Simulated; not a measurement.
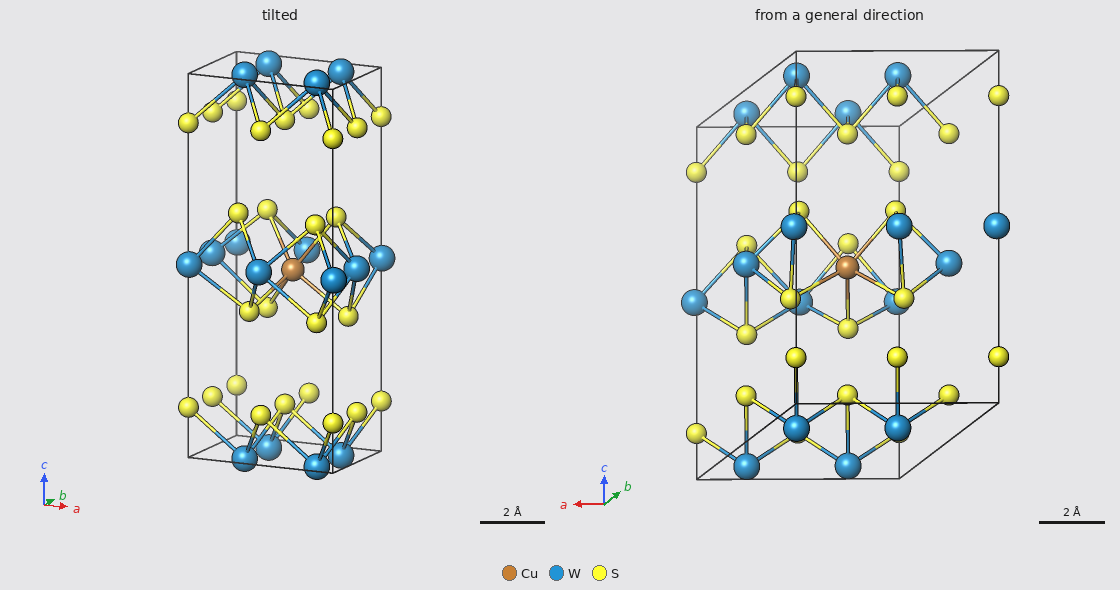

The crystal in a ball-and-stick representation, seen slightly off an axis and from a general direction. The wireframe shows the supercell. The host is WS2, in a cell of 24 sites, and the cell carries a charge of +1.

Question: Which defect is modelled here, and what are its neighbours?

Answer: Copper on a tungsten site (a substitutional impurity). It is bonded to five S at about 2.3 Å. Some metal-metal contacts may not be counted.

Calculation details: DFT PBE+D3(BJ), scalar-relativistic, plane waves, PAW; plane-wave cutoff 420 eV, k-points on a 3×3×2 grid, Gaussian smearing of 0.01 eV, collinear spins.

Question: Does the defect leave unpaired spin?

Answer: Yes, a net moment of 0.7 μB per cell in this solution.

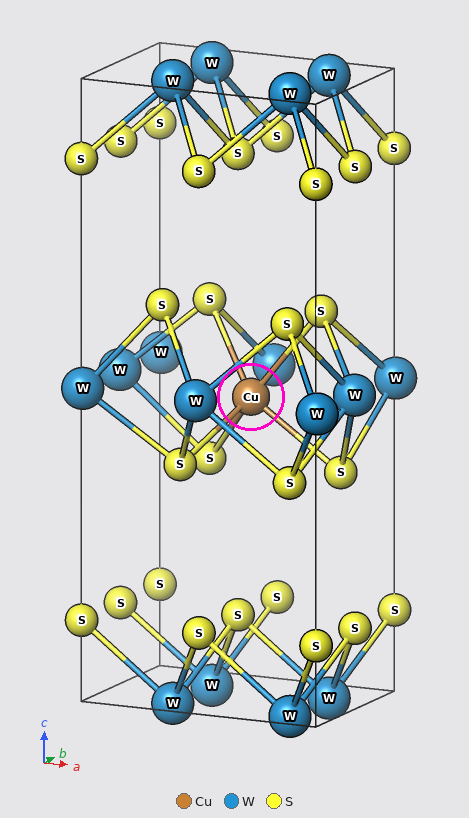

The same cell with a ring at the defect's site.

The atoms were relaxed in the host's cell with DFT PBE+D3(BJ), scalar-relativistic, plane waves, PAW.

Timing: the PBE+D3(BJ) relaxation behind this (24 atoms in its input) took 1.9 min (wall time) on 4 threads of AMD EPYC 9R45 (Zen 5), with a peak memory of 1.8 GiB. The machine was shared, so the time is rough. The program was a development build.
